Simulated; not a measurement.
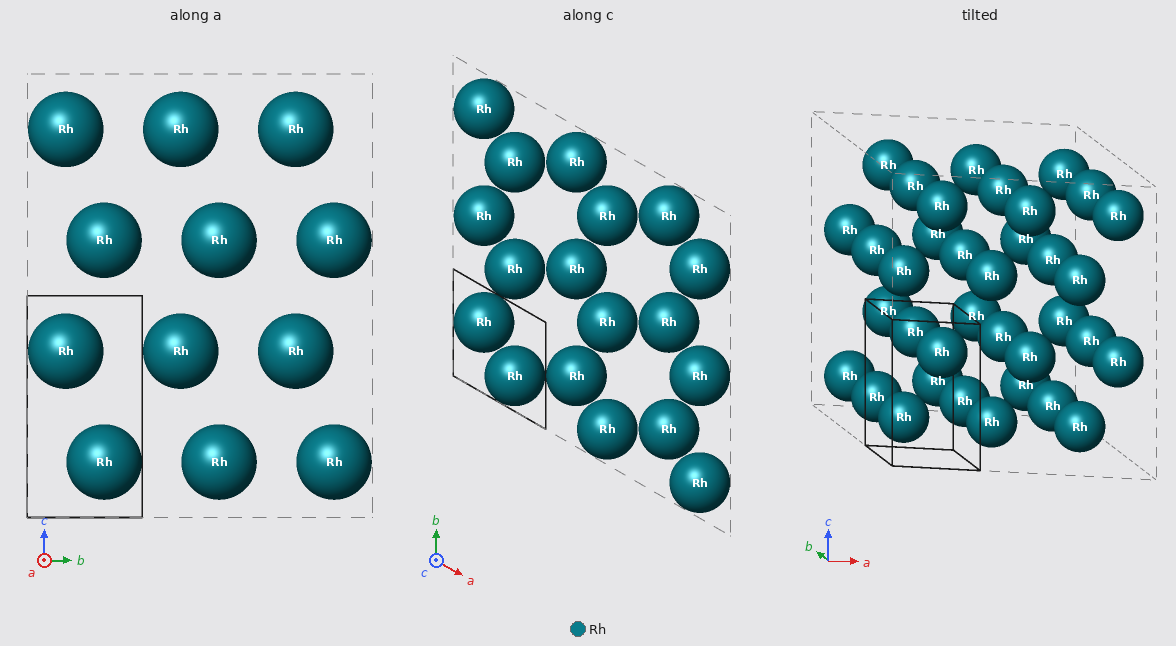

The image is a spheres-only drawing of a crystal, viewed along the a axis, along the c axis and slightly off an axis. A 3×3×2 array of cells is drawn; the conventional unit cell has the solid edges.

- The element is rhodium.
- The structure has P6_3/mmc (No. 194) symmetry and a primitive hexagonal lattice.
- The arrangement is known as hexagonal close-packed (Mg type).
- The cell holds two atoms.
- Each Rh atom is coordinated by twelve Rh in an anticuboctahedral arrangement.

The initial geometry was a structure listed in the Materials Project. The cell was then strained or its atoms displaced on purpose. It was run through an electronic-structure code as a DFT input.

At this level of theory the cell isn't at rest (stretched, at -19 GPa), so its distances can differ from those at equilibrium, the more so the softer the solid.

Timing: the PBEsol single point behind this (2 atoms in its input) needed 13 s of wall time on one thread (processor not recorded). The program was a development build.
